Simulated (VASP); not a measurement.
## TiAl: 7 runs along one coordinate

System: TiAl (Pm-3m, 2 atoms in the cell).
Method: Kohn-Sham DFT of a periodic cell, PBE, VASP PAW PBE potentials, recommended, no spin polarisation (VASP 6.6.1).

The 7 runs differ only in the geometry, by an even scaling of the cell at fixed fractional positions. The structure derives from a Materials Project entry.

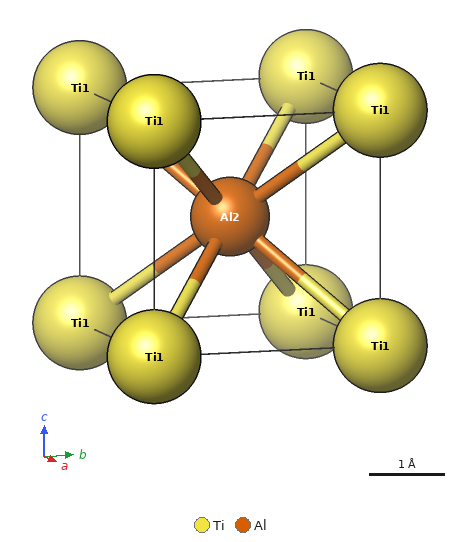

Figure 1. The structure of run 4 (ball-and-stick view of the cell of the calculation, seen slightly off an axis; atoms are numbered from 1 in the order of the input).

**INCAR of run 4**
```
SYSTEM = TiAl
  PREC = Accurate
  ENCUT = 520
  EDIFF = 1E-7
  ISMEAR = -1
  SIGMA = 0.05
  LREAL = .FALSE.
  LASPH = .TRUE.
  NELM = 80
  ALGO = Normal
  ISIF = 2
  LWAVE = .FALSE.
  LCHARG = .FALSE.
  GGA = PE
  NBANDS = 14
```

**KPOINTS of run 4**
```
regular mesh
0
G
  8 8 8
  0 0 0
```

**POSCAR of run 4**
```
TiAl
1.0
    3.1790640000      0.0000000000      0.0000000000
    0.0000000000      3.1790640000      0.0000000000
    0.0000000000      0.0000000000      3.1790640000
Ti Al
1 1
Direct
    0.0000000000      0.0000000000      0.0000000000
    0.5000000000      0.5000000000      0.5000000000
```

Command:
```bash
cat potpaw_PBE.64/Ti_sv/POTCAR potpaw_PBE.64/Al/POTCAR > POTCAR
mpirun -np 1 vasp_std > vasp.out
```

Run 5 has the same physical settings and fractional positions; its lattice vectors (Å) are:
```
   3.200118    0.000000    0.000000
   0.000000    3.200118    0.000000
   0.000000    0.000000    3.200118
```

**Results, with one run withheld**

| run | volume per atom (Å³) | free energy per atom, from the lowest run given (meV) | pressure (GPa) |
| --- | --- | --- | --- |
| 1 | 15.101 | 28.13 | 8.83 |
| 2 | 15.422 | 13.33 | 5.90 |
| 3 | 15.743 | 4.12 | 3.24 |
| 4 | 16.065 | 0.00 | 0.83 |
| 5 | 16.386 | ? | ? |
| 6 | 16.707 | 5.12 | −3.32 |
| 7 | 17.028 | 13.53 | −5.11 |

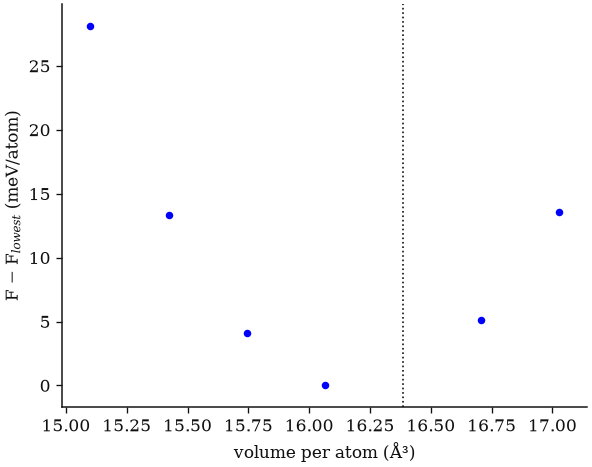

Figure 2. Free energy per atom of the runs given; the dotted line marks run 5.

What should run 5 give?

A cubic polynomial in V^(−2/3) (the Birch–Murnaghan form), fitted to the 6 runs given, misses them by at most 0.01 meV per atom. With x = V^(−2/3) − 0.15757 Å⁻², it reads F = 0.54797 + 1353.1 x + 5.1741e+05 x² − 9549.3 x³ (meV per atom). At run 5 it gives 0.48 meV per atom, and the run itself gives 0.47. The slope of the fit gives a pressure −dF/dV of −1.31 GPa there, and the run prints −1.35 GPa. The fit has its minimum at 16.189 Å³ per atom, where V d²F/dV² gives 111 GPa: the bulk modulus at this level, since symmetry fixes the shape and the positions.

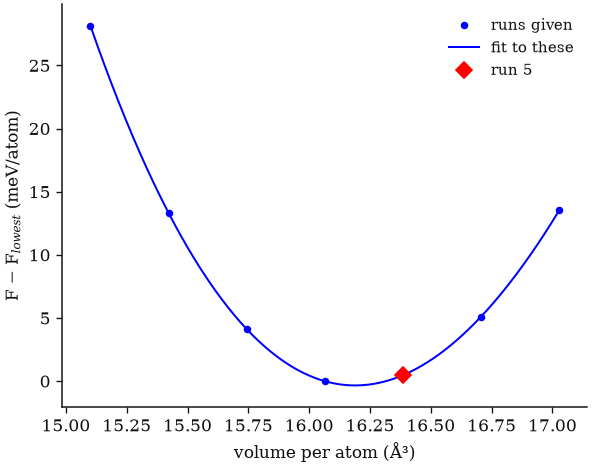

Figure 3. The fit and the withheld run.

**OSZICAR and lines of OUTCAR (run 5)**
```
N       E                     dE             d eps       ncg     rms          rms(c)
DAV:   1     0.969666920302E+02    0.96967E+02   -0.71810E+03   980   0.109E+03
DAV:   2    -0.826944348974E+01   -0.10524E+03   -0.10183E+03  1010   0.296E+02
DAV:   3    -0.136629535734E+02   -0.53935E+01   -0.52040E+01  1548   0.631E+01
DAV:   4    -0.137984494547E+02   -0.13550E+00   -0.13490E+00  1050   0.890E+00
DAV:   5    -0.138037595510E+02   -0.53101E-02   -0.53063E-02  1476   0.162E+00    0.965E+00
DAV:   6    -0.122125058430E+02    0.15913E+01   -0.53728E+00  1110   0.312E+01    0.296E+00
DAV:   7    -0.121235969949E+02    0.88909E-01   -0.50073E-01  1098   0.942E+00    0.170E+00
DAV:   8    -0.121174886213E+02    0.61084E-02   -0.61166E-02  1274   0.262E+00    0.628E-01
DAV:   9    -0.121135982981E+02    0.38903E-02   -0.11017E-02  1152   0.143E+00    0.167E-01
DAV:  10    -0.121137377431E+02   -0.13944E-03   -0.29491E-04  1136   0.158E-01    0.884E-02
DAV:  11    -0.121137558155E+02   -0.18072E-04   -0.12344E-04  1190   0.119E-01    0.182E-02
DAV:  12    -0.121137571107E+02   -0.12952E-05   -0.12211E-05  1140   0.252E-02    0.656E-03
DAV:  13    -0.121137569624E+02    0.14837E-06   -0.58029E-07  1120   0.793E-03    0.369E-03
DAV:  14    -0.121137570153E+02   -0.52936E-07   -0.14302E-07  1100   0.246E-03
   1 F= -.12113757E+02 E0= -.12102021E+02  d E =-.234714E-01
[... from OUTCAR:]
  free energy    TOTEN  =       -12.11375702 eV
  energy without entropy =      -12.09028557  energy(sigma->0) =      -12.10202129
 E-fermi :   8.5677     XC(G=0): -11.0022     alpha+bet :-16.0618
  free  energy   TOTEN  =       -12.1137570153 eV
  energy  without entropy=      -12.0902855706  energy(sigma->0) =      -12.10202129
```

Wall times with 2 atoms in the input: PBE single point, 5.4 s; PBE equation of state (4 runs), 6.7 to 7.6 s each. They ran on one MPI rank of Intel Xeon Platinum 8559C (Emerald Rapids). Each time covers all that its run computed. The hosts were shared with other jobs.
